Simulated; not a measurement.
LuNiBC

The calculation's input:

```
crystal:
  lattice:
    - [3.51108552, 0.0, 0.0]
    - [0.0, 3.51108552, 0.0]
    - [0.0, 0.0, 7.56613431]
  atoms:
    - { symbol: B, position: [0.5, 0.0, 0.651335] }
    - { symbol: B, position: [0.0, 0.5, 0.348665] }
    - { symbol: C, position: [0.0, 0.5, 0.150665] }
    - { symbol: C, position: [0.5, 0.0, 0.849335] }
    - { symbol: Lu, position: [0.0, 0.5, 0.838586] }
    - { symbol: Lu, position: [0.5, 0.0, 0.161414] }
    - { symbol: Ni, position: [0.0, 0.0, 0.5] }
    - { symbol: Ni, position: [0.5, 0.5, 0.5] }
basis:
  ecutwfc: 420
kpoints:
  mp_grid: { grid: [10, 10, 4] }
hamiltonian:
  xc: pbe
scf:
  occupations: { method: gaussian, width: 0.05 }
output:
  forces: true
  stress: true
  eigenvalues: true
  write_density: true
  write_potential: true
  elf: true
  volumetric_format: npy
relax:
  adjacent_minimum: "off"
  f_tol: 0.005
  max_steps: 80
  cell: { stress_tol: 0.05 }
```

Run with:

```sh
dft run input.yaml --threads 8 --pin off --max-ram 14336MiB --backend cpu --events-out ev --progress --plain --runs-dir out
```

Below, planes, directions and counts refer to the conventional cell (a = 3.50 Å, b = 3.50 Å, c = 7.55 Å, α = 90.00°, β = 90.00°, γ = 90.00°).

The fields are those of the run's last geometry, not of the input's.

Space group P4/nmm; a cell that goes back to a database of computed crystals (as listed there, or changed since), not necessarily the ambient phase; computed without spin polarisation.

Level of theory: DFT PBE, scalar-relativistic, plane waves, PAW.

In a PAW calculation such maps are meaningful between the atoms, not at the nuclei.

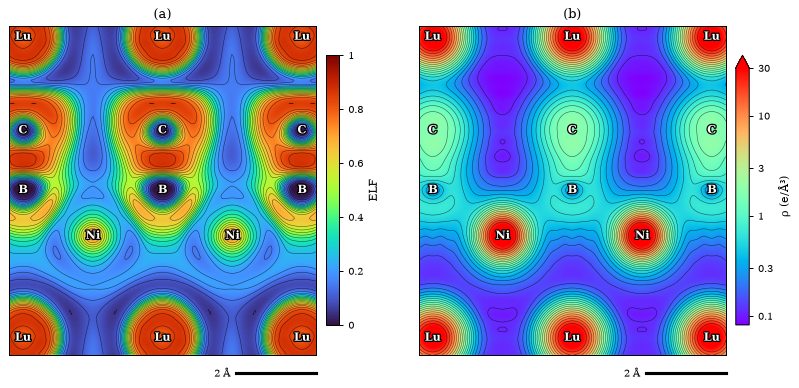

Figure 1. (a) ELF; (b) valence charge density (pseudo) on the (010) plane of the conventional cell.

Interpret the plot.

Atoms in the plane: B, C, Lu and Ni.
B–C (1.50 Å): ρ is about 1.4 e/Å³ halfway; the ELF peaks at about 0.90 between the atoms.
Ni–B (2.09 Å): ρ at the midpoint is about 0.56 e/Å³; the ELF peaks at about 0.70 in the valence shell of B, 0.7 Å from its nucleus, and is about 0.35 at the midpoint.
Lu–C (2.35 Å): ρ is about 0.44 e/Å³ halfway; the ELF peaks at about 0.85 in the valence shell of C, 0.7 Å from its nucleus, and is about 0.20 at the midpoint (no shared electron pair shows on this line).
Between the atoms the lowest density in this plane is 0.08 e/Å³.
The features right at Lu and Ni lie inside the PAW spheres, where the map follows smoothed inner orbitals and isn't to be read closely.

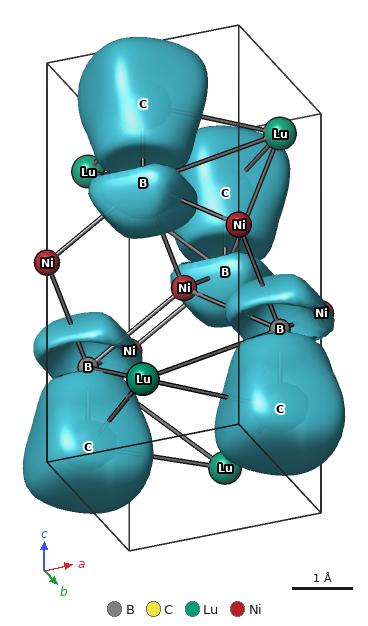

Figure 2. Isosurface of the electron localisation function at 0.6 (cyan), seen at an oblique angle. Only the valence region is drawn (cores and ρ < 0.01 e/Å³ removed). Sticks mark near contacts.

Where are the electrons localised?

The ELF exceeds this value in two regions on C in which the atom's valence shell and bonds are merged and two regions wrapped around B (the valence shell of each), counted in one cell of 8 atoms. Regions shared between cells count once.

Does the calculation give a band gap?

It is metallic or semimetallic at this level of theory: no gap opens.

Run time: the PBE cell relaxation behind this (8 atoms in its input) took 10 s (wall time) on 8 threads of AMD EPYC 9R45 (Zen 5), with a peak memory of 0.86 GiB. The host was shared, so the time is rough. The program was a development build.
